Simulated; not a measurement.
FeSn15S32: several calculations on one system

**1. Relaxation**

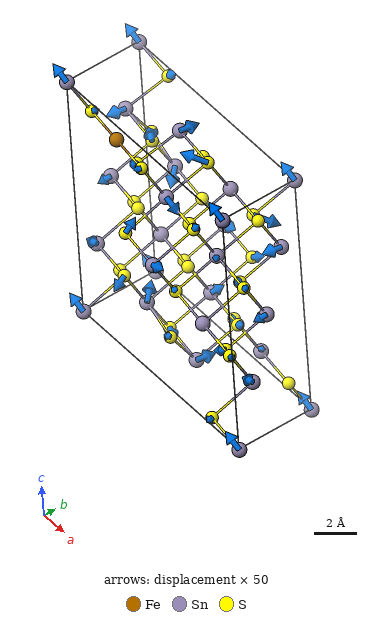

A relaxation of a defect cell of composition FeSn$_{15}$S$_{32}$ (cell charge +1). The starting structure is drawn; blue arrows show the displacements, magnified 50 times.

Style: ball-and-stick. Shown: the cell of the calculation, slightly off an axis.

Case: Fe on a Sn site (a), charge +1, atoms relaxed at the host's cell.

Level of theory: DFT PBE, scalar-relativistic, plane waves, PAW. Settings: plane-wave cutoff 420 eV; k-point mesh 2 × 2 × 2; occupations gaussian; smearing width 0.01 eV; mesh shifted by (0.5, 0.5, 0.5); collinear spin; atoms relaxed in a fixed cell; force threshold 0.025 eV/Å; at most 45 steps.

**What did the optimiser do to the structure, and how much energy did it gain?**

Over 1 accepted move (2 points after the start) the energy falls by 48.1 meV per cell of the calculation. Largest force component: 0.36 eV/Å at the start, 0.021 eV/Å at the end. The line search rejected the trial step at point 1 of the run, counted from 0. The largest moves, 0.031 Å, are those of S atoms. Largest moves by element: S 0.031 Å, Sn 0.025 Å. Fe stays in place. The lattice vectors keep their values. Some distances before and after: S–Sn 2.593 → 2.621 Å, S–Sn 2.604 → 2.587 Å, Fe–S 2.339 → 2.344 Å.

Limits of the set-up: the cell is charged, on a uniform background, and energies carry no finite-size correction.

**2. Relaxation**

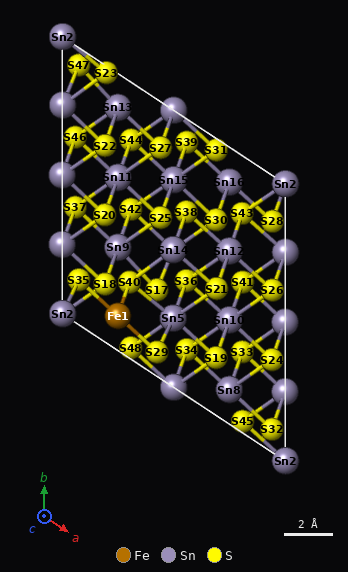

Starting structure of a defect cell of composition FeSn15S32 (cell charge −1). A ball-and-stick model of the cell of the calculation, seen along the c axis.

Case: Fe on a Sn site (a), charge -1, atoms relaxed at the host's cell.

All numbers below come from DFT PBE, scalar-relativistic, plane waves, PAW.

Set-up: plane-wave cutoff 420 eV; k-point mesh 2 × 2 × 2; occupations gaussian; smearing width 0.01 eV; mesh shifted by (0.5, 0.5, 0.5); collinear spin; atoms relaxed in a fixed cell; force threshold 0.025 eV/Å; at most 45 steps.

```
Fe Sn S
1.0
     9.25781   -3.20700    6.82768
     1.85156    9.62100   -6.82768
    -9.25781    3.20700    6.82768
Fe Sn S
1 15 32
Cartesian
  -5.5547 3.2070 6.8277
  -9.2158 3.2049 6.8166
  -0.0061 0.0057 6.8352
  7.4123 -0.0057 6.8201
  -1.8936 3.2091 6.8388
  5.5528 3.2151 6.8201
  -5.5355 9.6584 -0.0111
  3.7031 0.0000 6.8277
  1.8703 3.1746 0.0000
  1.8423 3.2231 6.8277
  0.0000 6.4140 0.0000
  0.0000 6.4140 6.8277
  -1.8702 9.6534 0.0000
  -3.7224 6.3766 6.8388
  3.7050 6.4059 0.0076
  7.4156 6.3979 0.0000
  3.7042 1.9232 1.3690
  0.0120 2.1418 1.4721
  -0.0236 2.1466 8.3072
  -1.8524 5.3445 1.4685
  -1.8412 5.3510 8.3139
  -3.6938 8.5605 1.4721
  -5.3659 11.8680 1.3355
  3.6978 2.1469 8.2994
  1.8594 5.3250 1.4777
  1.8688 5.3693 8.2997
  -0.0134 8.5687 1.4777
  9.2875 5.3478 1.4720
  -3.8886 2.2463 8.1967
  5.5503 5.3202 1.4796
  3.7037 8.5523 1.4784
  5.5597 -1.0781 8.2994
  5.5541 1.0687 5.3493
  1.8465 1.0781 5.3560
  -7.2208 4.1677 5.4586
  -0.0297 4.2732 5.3557
  0.0134 4.2593 -1.4777
  -1.8688 7.4587 5.3557
  5.5600 7.4741 -1.4717
  -3.8919 4.1670 5.4922
  3.7075 4.3008 5.3481
  3.6938 4.2675 -1.4721
  1.8412 7.4770 5.3415
  1.8524 7.4835 -1.4685
  7.4299 -2.1466 5.3481
  -1.8594 7.5030 -1.4777
  -3.7042 10.9048 -1.3690
  -1.8636 1.0652 5.3556
```

Predict the outcome.

The largest moves, 0.035 Å, are those of S18, S22, S42 and S48. S42 goes roughly along [1 3 0]. By element the largest moves are S 0.035 Å, Sn 0.020 Å. Fe stays in place. The cell doesn't change. Near-neighbour distances that change, for instance: Sn13–S22 2.586 → 2.614 Å, Sn15–S42 2.600 → 2.572 Å, Fe1–S17 2.361 → 2.335 Å, Sn13–S29 2.608 → 2.582 Å. The energy falls by 68.2 meV per cell of the calculation in 3 geometry steps. The largest force component goes from 0.37 to 0.021 eV/Å.

History of the run:

```json
{"step": "0", "E − E(0), meV/atom": "0.00", "largest force component, eV/Å": "0.3736"}
{"step": "1", "E − E(0), meV/atom": "-0.50", "largest force component, eV/Å": "0.3429"}
{"step": "2", "E − E(0), meV/atom": "-1.38", "largest force component, eV/Å": "0.0616"}
{"step": "3", "E − E(0), meV/atom": "-1.42", "largest force component, eV/Å": "0.0206"}
```

Limits of the set-up: the cell is charged, on a uniform background, and energies carry no finite-size correction.

**3. Defect**

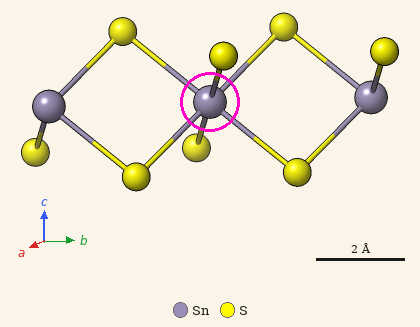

Perfect SnS2. A ball-and-stick model of the atoms within 5.4 Å of one point, in a slice 5.0 Å thick across the line of sight, seen slightly off an axis.

These are results of DFT PBE, scalar-relativistic, plane waves, PAW, not measurements. Settings: plane-wave cutoff 420 eV; k-point mesh 2 × 2 × 2; occupations gaussian; smearing width 0.01 eV; mesh shifted by (0.5, 0.5, 0.5); collinear spin. The cell is small and the k-mesh coarse, so the numbers are rough. A uniform background neutralises the charged cell. The axes drawn are those of the host's conventional cell.

A tin atom is replaced by iron at the ringed place, in charge state −1. The supercell has 48 sites, and the atoms are relaxed at the host's cell.

**Predict the relaxed surroundings of the defect.**

In the host the Sn atom has 6 S at 2.60 Å; the Fe atom ends with 6 S at 2.33 Å. Of the host's atoms, a sulfur atom moves furthest from its site, by 0.27 Å. The cell's net moment is 1.00 μB.

The relaxed defect, seen from the same direction:

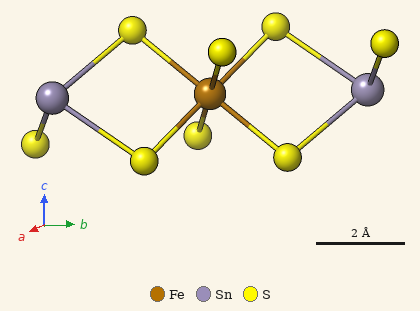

Wall times with 48 atoms in the input, where recorded: PBE single point, 53 s; PBE relaxation, 6.9 min. They ran on 4 threads of Arm Neoverse V1. Launch command: `dft run input.yaml --threads 4 --pin off --max-ram 6144MiB --backend cpu --events-out ev --progress --plain --runs-dir out`. Each time covers all that its run computed. The machines were shared with other jobs. The program was a development build.
